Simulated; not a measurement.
Na2Ti2Sb2O: geometry relaxation (part 1 of 2)

- system: Na2Ti2Sb2O (I4/mmm, 7 atoms in the cell)
- method: DFT PBE+D3(BJ), scalar-relativistic, plane waves, PAW, spin-polarised

The structure derives from a Materials Project entry. It belongs to a series of runs on one base structure; here: Li replaced by Na, relaxed. Figures and captions count atoms from 1; the log counts them from 0 in places.

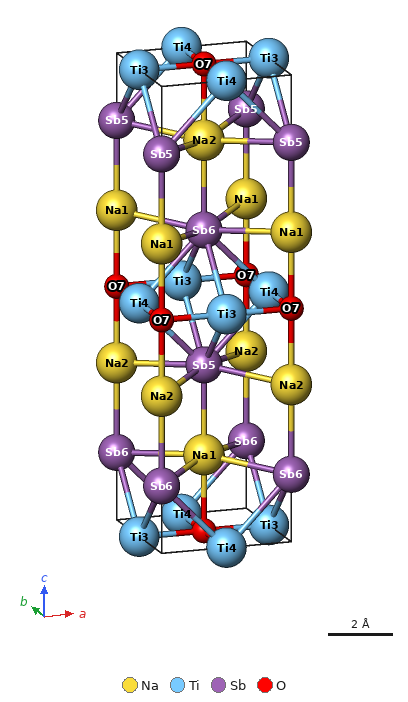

Fig. 1: The input geometry (ball-and-stick view of the cell 2 times as large as that of the calculation, set on its symmetry axes, seen slightly off an axis; atoms are numbered from 1 in the order of the input).

## The input
```yaml
crystal:
  lattice:
    - [-2.1506502453, 2.1506502453, 7.5749143498]
    - [2.1506502453, -2.1506502453, 7.5749143498]
    - [2.1506502453, 2.1506502453, -7.5749143498]
  atoms:
    - { symbol: Na, position: [0.6632574023, 0.6632574023, 0.0] }
    - { symbol: Na, position: [0.3367425977, 0.3367425977, 0.0] }
    - { symbol: Ti, position: [0.5, 0.0, 0.5], spin: 0.27 }
    - { symbol: Ti, position: [0.0, 0.5, 0.5], spin: 0.27 }
    - { symbol: Sb, position: [0.8554761577, 0.8554761577, 0.0] }
    - { symbol: Sb, position: [0.1445238423, 0.1445238423, 0.0] }
    - { symbol: O, position: [0.5, 0.5, 0.0] }
basis:
  ecutwfc: 420
kpoints:
  mp_grid: { grid: [6, 6, 6] }
hamiltonian:
  xc: pbe
  dispersion: d3bj
scf:
  occupations: { method: gaussian, width: 0.1 }
output:
  forces: true
  stress: true
  eigenvalues: true
  populations: true
magnetization:
  spin_polarized: true
relax:
  adjacent_minimum: "off"
  f_tol: 0.0325
  max_steps: 70
  cell: { stress_tol: 0.24 }
```

Run as:
```bash
dft run input.yaml --threads 2 --pin off --max-ram 5120MiB --backend cpu --events-out ev --progress --plain --runs-dir out
```

## What the program printed
```
basis.fft_grid_basis auto: the FFT boxes are laid along the combinations [[1, 0, 1], [0, 1, 1], [0, 0, 1]] of the cell's own vectors, 4.301, 4.301 and 8.163 Å long. The dense box has 30×30×60 points. Along the cell's own vectors, as sized, it would have 60×60×60, 4.00 times as many. Of the 16 symmetry operations that the crystal satisfies within crystal.symmetry.tolerance (time reversal apart; of a slab, those that keep its plane) the dense box along the cell's own vectors carries 16, and the one as laid loses 12 of those. basis.fft_grid_basis: typed keeps the cell's own vectors: state it where this run's energies or levels are differenced outside the engine with another run's, or held beside a run that keeps those vectors.
Engine: dft, aarch64-unknown-linux-gnu
Pseudopotentials: kind: paw
Pseudopotential: Na, paw, valence charge 9, recommended cutoff 420 eV (normal), Na.paw
Pseudopotential: Ti, paw, valence charge 12, recommended cutoff 420 eV (normal), Ti.paw
Pseudopotential: Sb, paw, valence charge 15, recommended cutoff 420 eV (normal), Sb.paw
Pseudopotential: O, paw, valence charge 6, recommended cutoff 420 eV (normal), O.paw
Functional definition: PBE
  parameter kappa = 0.804
  parameter beta = 0.06672455060314922
  exchange = pbe_x(kappa = kappa, mu = beta*pi^2/3)
  correlation = pbe_c(beta = beta)
Crystal: 7 atoms, lattice volume = 140.145 Å³
Basis set: ecut = 420 eV, 2737 PW (Γ), FFT grids on a1+a3, a2+a3, a3, exchange–correlation on 60×60×120 points (8 copies of the dense FFT grid, shifted against one another)
Bands: 48, of which v1, the nominal top of the filled ones, is band 39 counted from 1 (38 counted from 0)
Symmetry: 16 space group operations
Space group: I4/mmm (ITA 139), of the structure as read, at distance tolerance 5.2e-5 Å
Magnetic group: BNS 139.531 (UNI 1191), of the structure as read, at distance tolerance 5.2e-5 Å
k-points: 30 of 216
Non-local potential: Na, projectors of the file, l = 0: 3, l = 1: 2, l = 2: 1
Non-local potential: Ti, projectors of the file, l = 0: 3, l = 1: 2, l = 2: 3, l = 3: 1
Non-local potential: Sb, projectors of the file, l = 0: 2, l = 1: 2, l = 2: 2, l = 3: 2
Non-local potential: O, projectors of the file, l = 0: 2, l = 1: 2, l = 2: 1
PAW form: soft (Blöchl's): semilocal exchange-correlation on the pseudo side does not see the compensation charge
PAW one-centre angular grid: Na, 110 points (default); XC on 64 Gauss nodes
PAW one-centre angular grid: Ti, 590 points (default); XC on 64 Gauss nodes
PAW one-centre angular grid: Sb, 590 points (default); XC on 64 Gauss nodes
PAW one-centre angular grid: O, 110 points (default); XC on 64 Gauss nodes
Initial density: superposition of atomic densities (chi_scale 0.1, normalization cell, long waves kept (reshape's long-wave potential 0.94 eV rms))
Starting moments: Σ|m| = 0.54 μB on 2 of 7 sites
Initial wavefunctions: pseudopotential atomic-orbital guess
Functional: x = pbe(κ = 0.804, μ = 0.2195149727645171), c = pbe(β = 0.06672455060314922)
SCF iter   1: F=—  HF=-21523.288940 eV  |F-HF|=—  |Δ(HF+E_count)|=         —  Δρ=5.79e-2 (↑5.79e-2 ↓5.46e-2)  dr2=4.63e1  dr2_m=1.47e-2  M=0.352 μB ∫|m|=0.418 μB  β_m=0.30  ethr=3.10e-3  ⟨swp⟩=6.6  Hψ=12337  notcnv=0
Mixer restart at iter 1: flushing history
preconditioner: auto → Kerker (q_TF=auto, 2.474 Å⁻¹)  [metal: Δε(μ)=0.005 eV  Ē_g=6.093 eV  σ=0.100 eV  W_gap=0.03  n_scr=32 (ndim 8)  ℏωp=15.4 eV  f_vac=0.000  D(μ)=2.70/eV (n_scr^D=12)]
spin=Collinear: Kerker preconditioning applied to the charge; magnetization (m = ρ↑ − ρ↓) channel mixes plain (no charge-response kernel on spin).
SCF iter   2: F=—  HF=-21518.640019 eV  |F-HF|=—  |Δ(HF+E_count)|=    4.65e0  Δρ=2.72e-2 (↑2.72e-2 ↓2.47e-2)  dr2=1.98e1  dr2_m=5.86e-3  M=0.379 μB ∫|m|=0.448 μB  β_m=0.43  ethr=3.10e-3  ⟨swp⟩=3.0  Hψ=4918  notcnv=0  defer=127
SCF iter   3: F=—  HF=-21515.922380 eV  |F-HF|=—  |Δ(HF+E_count)|=    2.72e0  Δρ=1.17e-2 (↑1.17e-2 ↓1.14e-2)  dr2=5.01e0  dr2_m=1.38e-3  M=0.433 μB ∫|m|=0.493 μB  β_m=0.50  ethr=3.10e-3  ⟨swp⟩=3.8  Hψ=6395  notcnv=0  defer=114
SCF iter   4: F=—  HF=-21515.349559 eV  |F-HF|=—  |Δ(HF+E_count)|=   5.73e-1  Δρ=8.83e-3 (↑8.83e-3 ↓7.84e-3)  dr2=6.56e-1  dr2_m=1.33e-3  M=0.475 μB ∫|m|=0.536 μB  β_m=0.75  ethr=3.10e-3  ⟨swp⟩=2.7  Hψ=3918  notcnv=0  defer=131
SCF iter   5: F=—  HF=-21515.523738 eV  |F-HF|=—  |Δ(HF+E_count)|=   1.74e-1  Δρ=2.36e-3 (↑2.36e-3 ↓2.36e-3)  dr2=8.12e-2  dr2_m=2.81e-4  M=0.510 μB ∫|m|=0.588 μB  β_m=0.87  ethr=8.42e-4  ⟨swp⟩=3.0  Hψ=6789  notcnv=0  defer=133
SCF iter   6: F=—  HF=-21515.507001 eV  |F-HF|=—  |Δ(HF+E_count)|=         —  Δρ=1.56e-3 (↑1.14e-3 ↓1.56e-3)  dr2=8.12e-3  dr2_m=1.60e-3  M=0.597 μB ∫|m|=0.710 μB  β_m=0.87  ethr=1.04e-4  ⟨swp⟩=2.0  Hψ=3887  notcnv=0  defer=133
Mixer restart at iter 6: flushing history
SCF iter   7: F=—  HF=-21515.508327 eV  |F-HF|=—  |Δ(HF+E_count)|=   1.33e-3  Δρ=9.26e-4 (↑6.92e-4 ↓9.26e-4)  dr2=6.05e-3  dr2_m=5.77e-4  M=0.628 μB ∫|m|=0.758 μB  β_m=0.94  ethr=1.04e-5  ⟨swp⟩=2.0  Hψ=3598  notcnv=0  defer=133
SCF iter   8: F=—  HF=-21515.508170 eV  |F-HF|=—  |Δ(HF+E_count)|=   1.57e-4  Δρ=6.83e-4 (↑6.83e-4 ↓6.20e-4)  dr2=1.82e-3  dr2_m=1.95e-4  M=0.658 μB ∫|m|=0.804 μB  β_m=0.96  ethr=7.76e-6  ⟨swp⟩=2.0  Hψ=3612  notcnv=0  defer=133
SCF iter   9: F=—  HF=-21515.508012 eV  |F-HF|=—  |Δ(HF+E_count)|=   1.58e-4  Δρ=3.56e-4 (↑3.56e-4 ↓2.48e-4)  dr2=5.26e-4  dr2_m=1.29e-5  M=0.688 μB ∫|m|=0.850 μB  β_m=0.98  ethr=2.33e-6  ⟨swp⟩=2.0  Hψ=3836  notcnv=0  defer=133
SCF iter  10: F=—  HF=-21515.508021 eV  |F-HF|=—  |Δ(HF+E_count)|=   9.37e-6  Δρ=1.67e-4 (↑1.38e-4 ↓1.67e-4)  dr2=8.14e-5  dr2_m=5.68e-6  M=0.692 μB ∫|m|=0.856 μB  β_m=0.91  ethr=6.74e-7  ⟨swp⟩=2.1  Hψ=4836  notcnv=0  defer=133
SCF iter  11: F=—  HF=-21515.507935 eV  |F-HF|=—  |Δ(HF+E_count)|=   8.58e-5  Δρ=7.62e-5 (↑7.62e-5 ↓7.39e-5)  dr2=8.94e-6  dr2_m=5.05e-6  M=0.696 μB ∫|m|=0.862 μB  β_m=0.93  ethr=1.04e-7  ⟨swp⟩=2.0  Hψ=5201  notcnv=0  defer=133
SCF iter  12: F=—  HF=-21515.507941 eV  |F-HF|=—  |Δ(HF+E_count)|=   5.25e-6  Δρ=3.56e-5 (↑2.80e-5 ↓3.56e-5)  dr2=1.33e-6  dr2_m=1.05e-6  M=0.700 μB ∫|m|=0.868 μB  β_m=0.96  ethr=1.15e-8  ⟨swp⟩=2.0  Hψ=5119  notcnv=0  defer=133
SCF iter  13: F=—  HF=-21515.507942 eV  |F-HF|=—  |Δ(HF+E_count)|=   1.20e-6  Δρ=2.14e-5 (↑2.14e-5 ↓6.00e-6)  dr2=2.23e-6  dr2_m=1.16e-7  M=0.703 μB ∫|m|=0.873 μB  β_m=0.92  ethr=1.71e-9  ⟨swp⟩=2.5  Hψ=5451  notcnv=0  defer=133
SCF iter  14: F=—  HF=-21515.507942 eV  |F-HF|=—  |Δ(HF+E_count)|=   1.33e-7  Δρ=5.85e-6 (↑5.85e-6 ↓3.11e-6)  dr2=4.13e-7  dr2_m=4.08e-9  M=0.704 μB ∫|m|=0.874 μB  β_m=0.96  ethr=1.71e-9  ⟨swp⟩=2.0  Hψ=4755  notcnv=0  defer=133
SCF iter  15: F=—  HF=-21515.507942 eV  |F-HF|=—  |Δ(HF+E_count)|=   2.50e-8  Δρ=3.21e-6 (↑3.21e-6 ↓1.58e-6)  dr2=8.91e-8  dr2_m=1.28e-9  M=0.704 μB ∫|m|=0.874 μB  β_m=0.98  ethr=5.30e-10  ⟨swp⟩=1.8  Hψ=3004  notcnv=0  defer=133
SCF iter  16: F=-21515.507942 eV  HF=-21515.507942 eV  |F-HF|=7.57e-10  |Δ(HF+E_count)|=   1.14e-9  Δρ=7.56e-7 (↑5.03e-7 ↓7.56e-7)  dr2=2.30e-9  dr2_m=7.68e-11  M=0.704 μB ∫|m|=0.874 μB  ethr=1.14e-10  ⟨swp⟩=10.2  Hψ=11627  notcnv=0
SCF 1 converged in 16 iterations: F = -21515.507942 eV  dr2 = 2.30e-9
  greatest PAW one-centre occupation: 0.999 electrons in one spin orbital (limit 2), on the Na atom at site 1 (counted from 0), in its partial waves of l = 0
relax step   1: F+E_penalty+E_count = -21515.50794178 eV  Δ(F+E_penalty+E_count) = +0.000e0 eV  max|allowed force component| = 1.881e0 eV/Å  Δτ_max = 0.0000 Å  P = -5.819 GPa  Ω = 140.145 Å³  (16 SCF iters, dr2 threshold 1.00e-7 eV, accepted)
Crystal: 7 atoms, lattice volume = 133.999 Å³
Basis set: ecut = 420 eV, 2589 PW (Γ), FFT grids on a1+a3, a2+a3, a3, exchange–correlation on 60×60×120 points (8 copies of the dense FFT grid, shifted against one another)
Initial density: handed on by an earlier stage of this run
Starting moments: Σ|m| = 0.54 μB on 2 of 7 sites; this step starts from the density that it was given
Initial wavefunctions: those handed on with the density
iter 1 solved again at ethr=1.26e-4 eV; its pass at ethr=3.10e-3 eV (dr2=9.81e-2 eV) is discarded
SCF iter   1: F=—  HF=-21516.117249 eV  |F-HF|=—  |Δ(HF+E_count)|=         —  Δρ=4.04e-3 (↑4.04e-3 ↓3.92e-3)  dr2=9.78e-2  dr2_m=4.94e-4  M=0.754 μB ∫|m|=0.854 μB  β_m=0.30  ethr=1.26e-4  ⟨swp⟩=1.1  Hψ=14505  notcnv=0
preconditioner: auto → Kerker (q_TF=auto, 2.493 Å⁻¹)  [metal: Δε(μ)=0.003 eV  Ē_g=5.936 eV  σ=0.100 eV  W_gap=0.02  n_scr=32 (ndim 8)  ℏωp=15.7 eV  f_vac=0.017  D(μ)=4.29/eV (n_scr^D=32)]
spin=Collinear: Kerker preconditioning applied to the charge; magnetization (m = ρ↑ − ρ↓) channel mixes plain (no charge-response kernel on spin).
SCF iter   2: F=—  HF=-21516.112687 eV  |F-HF|=—  |Δ(HF+E_count)|=   4.56e-3  Δρ=2.96e-3 (↑2.96e-3 ↓2.88e-3)  dr2=7.59e-2  dr2_m=3.21e-4  M=0.772 μB ∫|m|=0.872 μB  β_m=0.65  ethr=1.25e-4  ⟨swp⟩=1.0  Hψ=2880  notcnv=0
SCF iter   3: F=—  HF=-21516.112464 eV  |F-HF|=—  |Δ(HF+E_count)|=   2.22e-4  Δρ=1.20e-3 (↑1.20e-3 ↓9.22e-4)  dr2=2.99e-2  dr2_m=3.99e-4  M=0.835 μB ∫|m|=0.940 μB  β_m=0.82  ethr=9.73e-5  ⟨swp⟩=2.0  Hψ=3898  notcnv=0
SCF iter   4: F=—  HF=-21516.105971 eV  |F-HF|=—  |Δ(HF+E_count)|=   6.49e-3  Δρ=6.32e-4 (↑4.41e-4 ↓6.32e-4)  dr2=2.81e-3  dr2_m=3.92e-5  M=0.875 μB ∫|m|=0.990 μB  β_m=0.91  ethr=3.84e-5  ⟨swp⟩=2.0  Hψ=3396  notcnv=0
SCF iter   5: F=—  HF=-21516.107323 eV  |F-HF|=—  |Δ(HF+E_count)|=   1.35e-3  Δρ=4.71e-4 (↑4.32e-4 ↓4.71e-4)  dr2=1.02e-3  dr2_m=2.24e-5  M=0.882 μB ∫|m|=1.000 μB  β_m=0.91  ethr=3.61e-6  ⟨swp⟩=2.0  Hψ=3765  notcnv=0
SCF iter   6: F=—  HF=-21516.107202 eV  |F-HF|=—  |Δ(HF+E_count)|=   1.20e-4  Δρ=2.96e-4 (↑2.74e-4 ↓2.96e-4)  dr2=4.42e-4  dr2_m=1.75e-5  M=0.889 μB ∫|m|=1.009 μB  β_m=0.84  ethr=1.31e-6  ⟨swp⟩=2.0  Hψ=3822  notcnv=0  defer=1
SCF iter   7: F=—  HF=-21516.107132 eV  |F-HF|=—  |Δ(HF+E_count)|=   7.00e-5  Δρ=2.00e-4 (↑2.00e-4 ↓5.24e-5)  dr2=1.61e-4  dr2_m=1.18e-5  M=0.897 μB ∫|m|=1.018 μB  β_m=0.92  ethr=5.66e-7  ⟨swp⟩=2.0  Hψ=3792  notcnv=0  defer=1
SCF iter   8: F=—  HF=-21516.107136 eV  |F-HF|=—  |Δ(HF+E_count)|=   3.59e-6  Δρ=5.59e-5 (↑3.66e-5 ↓5.59e-5)  dr2=1.23e-5  dr2_m=5.72e-7  M=0.903 μB ∫|m|=1.026 μB  β_m=0.86  ethr=2.06e-7  ⟨swp⟩=2.0  Hψ=4034  notcnv=0  defer=1
SCF iter   9: F=—  HF=-21516.107137 eV  |F-HF|=—  |Δ(HF+E_count)|=   9.21e-7  Δρ=3.11e-5 (↑2.51e-5 ↓3.11e-5)  dr2=7.53e-7  dr2_m=8.66e-7  M=0.906 μB ∫|m|=1.028 μB  β_m=0.93  ethr=1.57e-8  ⟨swp⟩=2.8  Hψ=5488  notcnv=0  defer=1
SCF iter  10: F=—  HF=-21516.107138 eV  |F-HF|=—  |Δ(HF+E_count)|=   8.64e-7  Δρ=1.88e-5 (↑8.38e-6 ↓1.88e-5)  dr2=1.12e-6  dr2_m=1.70e-7  M=0.908 μB ∫|m|=1.031 μB  β_m=0.96  ethr=9.66e-10  ⟨swp⟩=2.0  Hψ=5223  notcnv=0  defer=1
SCF iter  11: F=—  HF=-21516.107138 eV  |F-HF|=—  |Δ(HF+E_count)|=   1.07e-7  Δρ=7.05e-6 (↑4.48e-6 ↓7.05e-6)  dr2=1.50e-7  dr2_m=2.58e-8  M=0.910 μB ∫|m|=1.034 μB  β_m=0.98  ethr=9.66e-10  ⟨swp⟩=2.0  Hψ=4901  notcnv=0  defer=1
SCF iter  12: F=-21516.107138 eV  HF=-21516.107138 eV  |F-HF|=1.95e-8  |Δ(HF+E_count)|=   9.31e-9  Δρ=1.98e-6 (↑1.23e-6 ↓1.98e-6)  dr2=3.29e-8  dr2_m=1.03e-9  M=0.911 μB ∫|m|=1.034 μB  ethr=1.93e-10  ⟨swp⟩=5.3  Hψ=10530  notcnv=0
SCF 2 converged in 12 iterations: F = -21516.107138 eV  dr2 = 3.29e-8
[... from here on the iterations of each SCF are left out, up to the last one ...]
relax step   2: F+E_penalty+E_count = -21516.10713765 eV  Δ(F+E_penalty+E_count) = -5.992e-1 eV  max|allowed force component| = 4.268e-1 eV/Å  Δτ_max = 0.1959 Å  P = -0.446 GPa  Ω = 133.999 Å³  energy of the carried Pulay correction = +4.123e-3 eV  (12 SCF iters, dr2 threshold 7.00e-7 eV, accepted)
Crystal: 7 atoms, lattice volume = 133.052 Å³
Basis set: ecut = 420 eV, 2557 PW (Γ), FFT grids on a1+a3, a2+a3, a3, exchange–correlation on 60×60×120 points (8 copies of the dense FFT grid, shifted against one another)
preconditioner: auto → Kerker (q_TF=auto, 2.496 Å⁻¹)  [metal: Δε(μ)=0.024 eV  Ē_g=6.074 eV  σ=0.100 eV  W_gap=0.14  n_scr=34 (ndim 8)  ℏωp=15.8 eV  f_vac=0.023  D(μ)=3.75/eV (n_scr^D=24)]
spin=Collinear: Kerker preconditioning applied to the charge; magnetization (m = ρ↑ − ρ↓) channel mixes plain (no charge-response kernel on spin).
SCF 3 converged in 11 iterations: F = -21516.283050 eV  dr2 = 1.34e-7
relax step   3: F+E_penalty+E_count = -21516.28304980 eV  Δ(F+E_penalty+E_count) = -1.759e-1 eV  max|allowed force component| = 2.586e-1 eV/Å  Δτ_max = 0.1100 Å  P = +1.066 GPa  Ω = 133.052 Å³  energy of the carried Pulay correction = +4.775e-3 eV  (11 SCF iters, dr2 threshold 7.00e-7 eV, accepted)
Crystal: 7 atoms, lattice volume = 135.607 Å³
Basis set: ecut = 420 eV, 2639 PW (Γ), FFT grids on a1+a3, a2+a3, a3, exchange–correlation on 60×60×120 points (8 copies of the dense FFT grid, shifted against one another)
preconditioner: auto → Kerker (q_TF=auto, 2.488 Å⁻¹)  [metal: Δε(μ)=0.027 eV  Ē_g=6.076 eV  σ=0.100 eV  W_gap=0.15  n_scr=42 (ndim 8)  ℏωp=15.6 eV  f_vac=0.024  D(μ)=3.64/eV (n_scr^D=24)]
spin=Collinear: Kerker preconditioning applied to the charge; magnetization (m = ρ↑ − ρ↓) channel mixes plain (no charge-response kernel on spin).
the search or the solves at the SCF's close seem to have found levels that the self-consistency loop had missed (the run counts 3). By its estimate they hold under 1e-12 electrons; where the run keeps them, the occupations were computed again with them
SCF 4 converged in 12 iterations: F = -21516.389446 eV  dr2 = 9.43e-9
relax step   4: F+E_penalty+E_count = -21516.38944558 eV  Δ(F+E_penalty+E_count) = -1.064e-1 eV  max|allowed force component| = 6.251e-2 eV/Å  Δτ_max = 0.1304 Å  P = +0.353 GPa  Ω = 135.607 Å³  energy of the carried Pulay correction = +3.026e-3 eV  (12 SCF iters, dr2 threshold 7.00e-7 eV, accepted)
Crystal: 7 atoms, lattice volume = 136.959 Å³
Basis set: ecut = 420 eV, 2703 PW (Γ), FFT grids on a1+a3, a2+a3, a3, exchange–correlation on 60×60×120 points (8 copies of the dense FFT grid, shifted against one another)
preconditioner: auto → Kerker (q_TF=auto, 1.975 Å⁻¹)  [metal: Δε(μ)=0.006 eV  Ē_g=6.067 eV  σ=0.100 eV  W_gap=0.03  n_scr=20 (ndim 8)  ℏωp=15.5 eV  f_vac=0.026  D(μ)=4.16/eV (n_scr^D=34)]
spin=Collinear: Kerker preconditioning applied to the charge; magnetization (m = ρ↑ − ρ↓) channel mixes plain (no charge-response kernel on spin).
SCF 5 converged in 9 iterations: F = -21516.394239 eV  dr2 = 1.09e-7
relax step   5: F+E_penalty+E_count = -21516.39423908 eV  Δ(F+E_penalty+E_count) = -4.793e-3 eV  max|allowed force component| = 1.977e-2 eV/Å  Δτ_max = 0.0369 Å  P = -0.136 GPa  Ω = 136.959 Å³  energy of the carried Pulay correction = +2.114e-3 eV  (9 SCF iters, dr2 threshold 7.00e-7 eV, accepted)
Initial wavefunctions: pseudopotential atomic-orbital guess (no wavefunctions were taken with the density)
iter 1 solved again at ethr=7.35e-8 eV; its pass at ethr=3.10e-3 eV (dr2=5.74e-5 eV) is discarded
SCF iter   1: F=—  HF=-21516.397444 eV  |F-HF|=—  |Δ(HF+E_count)|=         —  Δρ=2.07e-4 (↑2.07e-4 ↓2.07e-4)  dr2=2.65e-5  dr2_m=5.94e-8  M=0.312 μB ∫|m|=0.348 μB  β_m=0.65  ethr=7.35e-8  ⟨swp⟩=3.7  Hψ=18812  notcnv=0
preconditioner: auto → Kerker (q_TF=auto, 1.975 Å⁻¹)  [metal: Δε(μ)=0.007 eV  Ē_g=6.070 eV  σ=0.100 eV  W_gap=0.04  n_scr=20 (ndim 8)  ℏωp=15.5 eV  f_vac=0.026  D(μ)=4.19/eV (n_scr^D=34)]
spin=Collinear: Kerker preconditioning applied to the charge; magnetization (m = ρ↑ − ρ↓) channel mixes plain (no charge-response kernel on spin).
SCF iter   2: F=—  HF=-21516.398391 eV  |F-HF|=—  |Δ(HF+E_count)|=   9.47e-4  Δρ=7.77e-5 (↑7.77e-5 ↓7.76e-5)  dr2=7.03e-6  dr2_m=6.18e-8  M=0.313 μB ∫|m|=0.349 μB  β_m=0.56  ethr=3.40e-8  ⟨swp⟩=2.0  Hψ=3771  notcnv=0
SCF iter   3: F=—  HF=-21516.398504 eV  |F-HF|=—  |Δ(HF+E_count)|=   1.14e-4  Δρ=3.50e-5 (↑3.50e-5 ↓3.48e-5)  dr2=7.90e-7  dr2_m=2.59e-9  M=0.312 μB ∫|m|=0.349 μB  β_m=0.60  ethr=9.02e-9  ⟨swp⟩=2.0  Hψ=3581  notcnv=0
SCF iter   4: F=—  HF=-21516.398534 eV  |F-HF|=—  |Δ(HF+E_count)|=   2.99e-5  Δρ=7.48e-6 (↑7.03e-6 ↓7.48e-6)  dr2=4.92e-7  dr2_m=9.65e-10  M=0.312 μB ∫|m|=0.349 μB  β_m=0.80  ethr=1.01e-9  ⟨swp⟩=2.0  Hψ=4411  notcnv=0
SCF iter   5: F=—  HF=-21516.398535 eV  |F-HF|=—  |Δ(HF+E_count)|=   1.19e-6  Δρ=5.68e-6 (↑3.89e-6 ↓5.68e-6)  dr2=5.43e-7  dr2_m=3.18e-9  M=0.312 μB ∫|m|=0.348 μB  β_m=0.90  ethr=6.31e-10  ⟨swp⟩=2.1  Hψ=4461  notcnv=0
SCF iter   6: F=—  HF=-21516.398536 eV  |F-HF|=—  |Δ(HF+E_count)|=   1.21e-7  Δρ=2.82e-6 (↑2.74e-6 ↓2.82e-6)  dr2=3.42e-8  dr2_m=7.59e-11  M=0.312 μB ∫|m|=0.348 μB  β_m=0.77  ethr=6.31e-10  ⟨swp⟩=2.4  Hψ=4365  notcnv=0
SCF iter   7: F=—  HF=-21516.398544 eV  |F-HF|=—  |Δ(HF+E_count)|=   8.46e-6  Δρ=8.87e-7 (↑8.87e-7 ↓7.33e-7)  dr2=5.06e-9  dr2_m=7.41e-11  M=0.312 μB ∫|m|=0.348 μB  β_m=0.88  ethr=4.39e-11  ⟨swp⟩=2.1  Hψ=5189  notcnv=0
SCF iter   8: F=—  HF=-21516.398544 eV  |F-HF|=—  |Δ(HF+E_count)|=   5.53e-9  Δρ=2.39e-7 (↑2.26e-7 ↓2.39e-7)  dr2=2.60e-10  dr2_m=3.11e-11  M=0.312 μB ∫|m|=0.348 μB  β_m=0.94  ethr=6.48e-12  ⟨swp⟩=2.0  Hψ=3822  notcnv=0
SCF iter   9: F=-21516.398544 eV  HF=-21516.398544 eV  |F-HF|=5.60e-10  |Δ(HF+E_count)|=  1.24e-10  Δρ=2.08e-7 (↑2.08e-7 ↓1.79e-7)  dr2=6.08e-10  dr2_m=1.14e-12  M=0.312 μB ∫|m|=0.348 μB  ethr=1.00e-12  ⟨swp⟩=2.1  Hψ=8536  notcnv=0
SCF 6 converged in 9 iterations: F = -21516.398544 eV  dr2 = 6.08e-10
relax step   6: F+E_penalty+E_count = -21516.39854400 eV  Δ(F+E_penalty+E_count) = -4.305e-3 eV  max|allowed force component| = 1.988e-2 eV/Å  Δτ_max = 0.0000 Å  P = -0.082 GPa  Ω = 136.959 Å³  stress off target by 2.00e-1 GPa  SCF on the basis re-selected at this cell (its energy is not comparable with the rows above)  (9 SCF iters)
```

Run time: the PBE+D3(BJ) cell relaxation behind this (7 atoms in its input) took 1.9 min of wall time on 2 threads of Arm Neoverse V1, with a peak memory of 0.67 GiB. The host was shared, so the time is rough. The program was a development build.
